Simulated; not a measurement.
# Sn: 5 runs along one coordinate

System: Sn (I4/mmm, 1 atom in the cell).
Method: Kohn-Sham DFT of a periodic cell, PBE0, built-in PAW, no spin polarisation.

The 5 runs differ only in the geometry, by an even scaling of the cell at fixed fractional positions. The structure derives from a Materials Project entry.

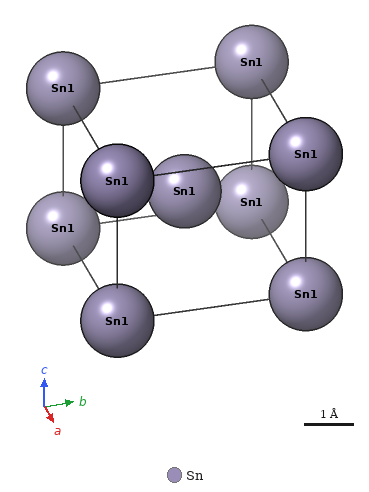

Figure 1. The structure of run 3 (spheres-only view of the cell 2 times as large as that of the calculation, set on its symmetry axes, seen at an oblique angle; atoms are numbered from 1 in the order of the input).

## Input of run 3
```yaml
crystal:
  lattice:
    - [-2.0155702798, 2.0155702798, 1.6496136136]
    - [2.0155702798, -2.0155702798, 1.6496136136]
    - [2.0155702798, 2.0155702798, -1.6496136136]
  atoms:
    - { symbol: Sn, position: [0.0, 0.0, 0.0] }
hamiltonian:
  xc: pbe0
  pseudopotentials: { kind: paw }
kpoints:
  mp_grid: { grid: [6, 6, 6] }
scf:
  occupations: { method: fermi_dirac, width: 0.05 }
output:
  forces: true
  stress: true
  eigenvalues: true
```

Command:
```bash
dft run input.yaml --threads 2 --pin off --max-ram 5632MiB --backend cpu --events-out ev --progress --plain --runs-dir out
```

Lattice vectors (Å) and fractional positions of run 3:
```
  -2.015570    2.015570    1.649614
   2.015570   -2.015570    1.649614
   2.015570    2.015570   -1.649614
Sn  0.000000  0.000000  0.000000
```

Run 4 differs from it as follows:
```diff
-    - [-2.0155702798, 2.0155702798, 1.6496136136]
-    - [2.0155702798, -2.0155702798, 1.6496136136]
-    - [2.0155702798, 2.0155702798, -1.6496136136]
+    - [-2.0426281431, 2.0426281431, 1.6717587207]
+    - [2.0426281431, -2.0426281431, 1.6717587207]
+    - [2.0426281431, 2.0426281431, -1.6717587207]
```

## Results, with one run withheld

| run | volume per atom (Å³) | free energy per atom, from the lowest run given (meV) | pressure (GPa) |
| --- | --- | --- | --- |
| 1 | 25.712 | 14.37 | 3.54 |
| 2 | 26.259 | 4.83 | 2.08 |
| 3 | 26.806 | 0.00 | 0.78 |
| 4 | 27.901 | ? | ? |
| 5 | 28.448 | 8.24 | −1.71 |

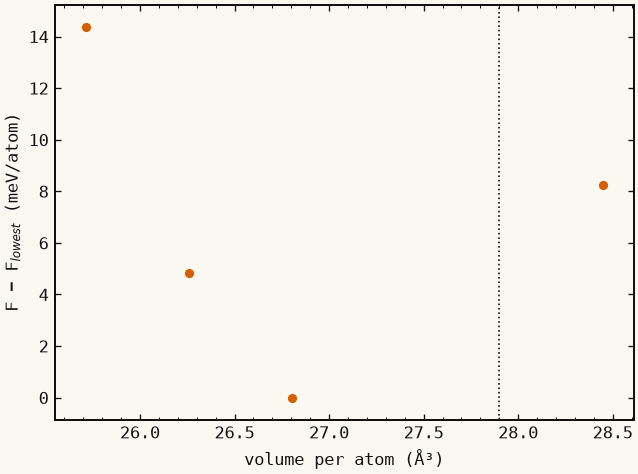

Figure 2. Free energy per atom of the runs given; the dotted line marks run 4.

Estimate the energy of run 4 from the others.

A quadratic polynomial in V^(−2/3) (the Birch–Murnaghan form), fitted to the 4 runs given, misses them by at most 0.06 meV per atom. With x = V^(−2/3) − 0.11173 Å⁻², it reads F = 0.12078 + 1994.5 x + 8.6649e+05 x² (meV per atom). At run 4 it gives 2.01 meV per atom, and the run itself gives 2.52. The slope of the fit gives a pressure −dF/dV of −1.35 GPa there, and the run prints −1.43 GPa. The two needn't agree exactly: the fit is approximate, and the printed stress carries an error of its own. The fit has its minimum at 27.195 Å³ per atom, where V d²F/dV² gives 55.5 GPa. Cell shape and fractional positions are held, so this is the stiffness under even scaling; the relaxed bulk modulus wasn't computed.

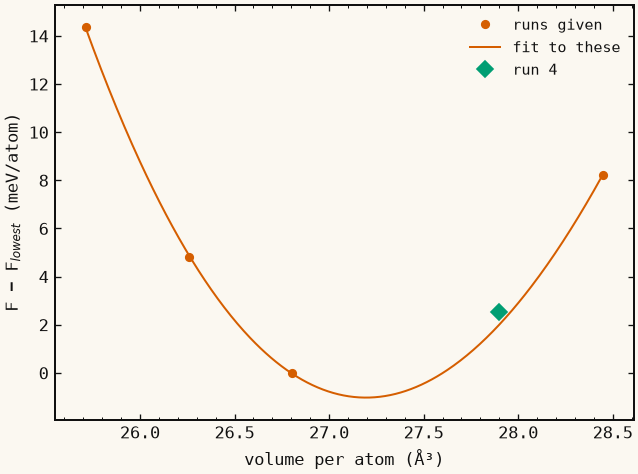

Figure 3. The fit and the withheld run.

## Output, shortened to warnings, some set-up lines, iterations and results (run 4)
```
Warning: output.stress: scf.convergence.dr2_threshold = 1e-7 eV (the SCF's general default) is looser than the 1e-10 eV advised for a printed stress (1e-10 eV for each atom of the cell: 1). What an SCF threshold leaves in a stress goes as its square root, and in the free energy as the threshold itself, and one threshold admits the most on a small cell: of the crystals measured, under no hybrid …
Warning: output.stress: scf.exx.energy_threshold = 1e-6 eV is looser than the 1e-8 eV advised for a stress under a hybrid functional (1e-8 eV for each atom of the cell: 1). Every SCF of the exchange loop can meet its threshold on dr2 while the loop round them stops early: no threshold on dr2 bounds what that leaves in the stress. Set scf.exx.energy_threshold to 1e-8 eV or tighter. The threshold …
Basis set: ecut = 420 eV, 569 PW (Γ), exchange–correlation on 48×48×48 points (8 copies of the dense FFT grid, shifted against one another)
Symmetry: 16 space group operations
k-points: 30 of 216
Initial density: superposition of atomic densities (neutral atoms: chi_scale 0, normalization atom), corrected by the library's trained network
[...]
SCF iter   1: F=—  HF=-6024.101240 eV  |F-HF|=—  |Δ(HF+E_count)|=         —  Δρ=7.34e-4  dr2=1.67e-4  ethr=1.77e-3  ⟨swp⟩=10.7  Hψ=1587  notcnv=0
SCF iter   2: F=—  HF=-6024.101425 eV  |F-HF|=—  |Δ(HF+E_count)|=   1.85e-4  Δρ=4.37e-4  dr2=5.50e-5  ethr=1.19e-6  ⟨swp⟩=4.7  Hψ=1120  notcnv=0  defer=4
SCF iter   3: F=—  HF=-6024.101437 eV  |F-HF|=—  |Δ(HF+E_count)|=   1.16e-5  Δρ=1.76e-4  dr2=9.47e-6  ethr=3.93e-7  ⟨swp⟩=2.1  Hψ=556  notcnv=0  defer=3
SCF iter   4: F=—  HF=-6024.101438 eV  |F-HF|=—  |Δ(HF+E_count)|=   1.66e-6  Δρ=3.78e-5  dr2=1.92e-7  ethr=1.49e-9  ⟨swp⟩=3.8  Hψ=1440  notcnv=0
SCF iter   5: F=—  HF=-6024.101438 eV  |F-HF|=—  |Δ(HF+E_count)|=   5.77e-8  Δρ=8.76e-6  dr2=2.82e-8  ethr=1.37e-9  ⟨swp⟩=2.2  Hψ=553  notcnv=0
[... 15 lines ...]
SCF iter   1: F=—  HF=-6027.346111 eV  |F-HF|=—  |Δ(HF+E_count)|=         —  Δρ=3.39e-5  dr2=5.52e-6  ethr=8.32e-7  ⟨swp⟩=3.5  Hψ=727  notcnv=0
SCF iter   2: F=—  HF=-6027.346241 eV  |F-HF|=—  |Δ(HF+E_count)|=   1.31e-4  Δρ=1.63e-5  dr2=1.55e-6  ethr=1.36e-9  ⟨swp⟩=4.3  Hψ=991  notcnv=0
SCF iter   3: F=—  HF=-6027.346244 eV  |F-HF|=—  |Δ(HF+E_count)|=   2.52e-6  Δρ=1.58e-5  dr2=5.32e-8  ethr=5.18e-10  ⟨swp⟩=4.0  Hψ=908  notcnv=0
SCF iter   4: F=-6027.346244 eV  HF=-6027.346244 eV  |F-HF|=7.82e-10  |Δ(HF+E_count)|=   3.12e-8  Δρ=1.97e-6  dr2=1.09e-9  ethr=3.43e-10  ⟨swp⟩=3.1  Hψ=742  notcnv=0  defer=3
SCF 3 converged in 4 iterations: F = -6027.346244 eV  dr2 = 1.09e-9
  Residual-converged pass: ⟨swp⟩=3.4  Hψ=645  notcnv=0  max |occ|·‖R‖ = 2.4e-6 eV (tolerance 2.4e-6 eV)  dr2=1.06e-9  dr2_onsite=3.16e-10  max |Δocc| = 2.1e-12
hybrid outer 2: dexx = +3.961e-7 eV, tail = 1.03e-8 eV, Δε = 3.20e-3 eV (about 2.04e-4 eV left of the loop's levels)
hybrid SCF converged: 2 outer / 15 inner (+7 warm-up), last move |dexx| = 3.96e-7 eV, tail = 1.03e-8 eV
Stability not checked: this state was not tested for a lower state beside it, because the functional holds exact exchange (a hybrid, or Hartree-Fock), whose exchange loop this test does not read (fock_operator; see scf.lower_state_search)
Free energy (F): -6027.346244 eV
Frozen-core exchange: fock
Harris-Foulkes:  -6027.346244 eV  (|F-HF|=7.82e-10)
Internal energy: -6027.341266 eV  (E = F + TS)
E sigma→0 (E₀):  -6027.343755 eV
Entropy (-TS):   -0.004978 eV (-4.978 meV/atom)
Fermi energy:    10.865923 eV
--- Per-component energies (eV) ---
  E_band       = -117.902274
  E_kinetic    = 185.101529
  E_local      = -844.524823  (includes V_loc(G=0)·N_el)
  E_nonlocal   = -33.708241
  E_hartree    = 528.619297
  E_xc         = -292.709298
  E_vxc        = -74.032736  (∫ρ·V_xc dr)
  E_exx        = -41.754237  (= α·E_x^exact, valence–valence)
  E_paw        = -4186.965361  (= ΣΔE_a)
  E_vpaw       = -324.468720  (= ΣTr[D̂ρ^β])
  E_aug_tail   = -0.000000  (compensation charges beyond the density's cutoff)
  E_ewald      = -1341.672467
  E_core_change = 0.272334  (= ΣΔE_core)
  E_smearing   = -0.004978  (= −TS)
  E_closure    = 0.000003  (closes the sum)
  Σ components = -6027.346244   (vs F -6027.346244, Δ=-9.09e-13)
--- Forces (eV/Å), atoms counted from 1 ---
  atom   1  Sn     0.00000000     0.00000000    -0.00000000
  max |Σ_I F_I| component: 3.94e-31 eV/Å
--- Stress (GPa, compression-positive) ---
       -0.977477      -0.000000       0.000000
       -0.000000      -0.977477       0.000000
        0.000000       0.000000      -2.343666
  P = ⅓ Tr σ = -1.4329 GPa (-14.329 kbar)
```

Warnings of the run: the exchange loop's threshold is looser than advised for the stress; the SCF threshold is looser than advised for the printed stress.

Run times: 5 timed runs behind this (PBE0 single point) took 12 to 13 s of wall time each (median 12 s), on 2 threads of Arm Neoverse V2. The hosts were shared, and the program was a development build.
